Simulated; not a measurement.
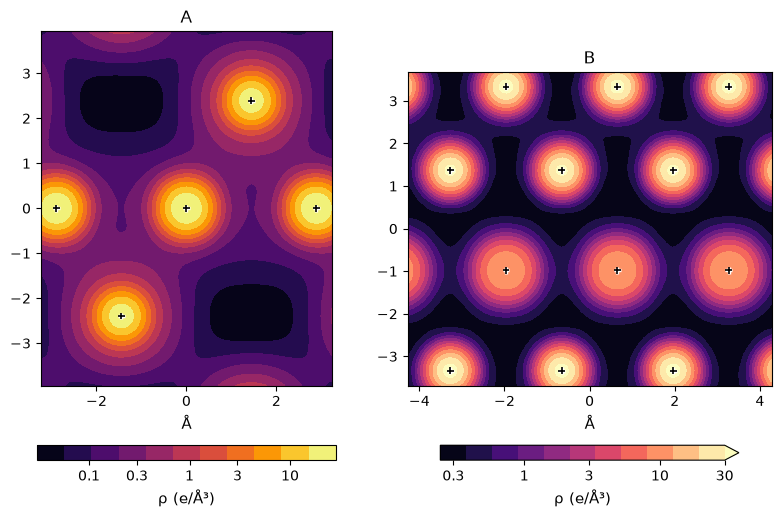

The valence pseudo-density of 2 systems, each on a plane through atoms (crosses mark nuclei in the plane).

These are results of DFT, PBE, PAW with the program's default frozen-core files, fully relativistic files with spin-orbit coupling, not measurements.

System 1: MnSb, the (110) plane of the calculation cell. Space group P6₃/mmc.

```
Mn Sb
1.0
     4.15000    0.00000    0.00000
    -2.07500    3.59401    0.00000
     0.00000    0.00000    5.78000
Mn Sb
2 2
Cartesian
  0.0000 0.0000 0.0000
  0.0000 0.0000 2.8900
  0.0000 2.3960 1.4450
  2.0750 1.1980 4.3350
```

System 2: Fe2Pt, the (011̄) plane of the calculation cell. Space group P-3m1; a cell that goes back to a database of computed crystals (as listed there, or changed since), not necessarily the ambient phase.

```yaml
crystal:
  lattice:
    - [2.61760, 0.00000, 0.00000]
    - [-1.30880, 2.26691, 0.00000]
    - [0.00000, 0.00000, 6.27685]
  atoms:
    - { symbol: Fe, position: [0.33333, 0.66667, 0.64454] }
    - { symbol: Fe, position: [0.66667, 0.33333, 0.35546] }
    - { symbol: Pt, position: [0.00000, 0.00000, 0.00000] }
```

Q: Which map belongs to which system?

A: Panel A is system 1, MnSb: the plane holds Mn and Sb. Mn–Sb (2.80 Å): ρ at the midpoint is about 0.3 e/Å³. Panel B is system 2, Fe2Pt: the plane holds Fe and Pt. Fe–Fe (2.36 Å): ρ at the midpoint is about 0.43 e/Å³.

Timing: of two timed runs behind this (inputs of 3 to 4 atoms), the shorter needed 71 s of wall time and the longer 86 s, on 2 threads of Arm Neoverse V1 or Arm Neoverse V2. Launch command: `dft run input.yaml --threads 2 --pin off --max-ram 6144MiB --backend cpu --events-out ev --progress --plain --runs-dir out`. The hosts were shared with other jobs. The program was a development build.
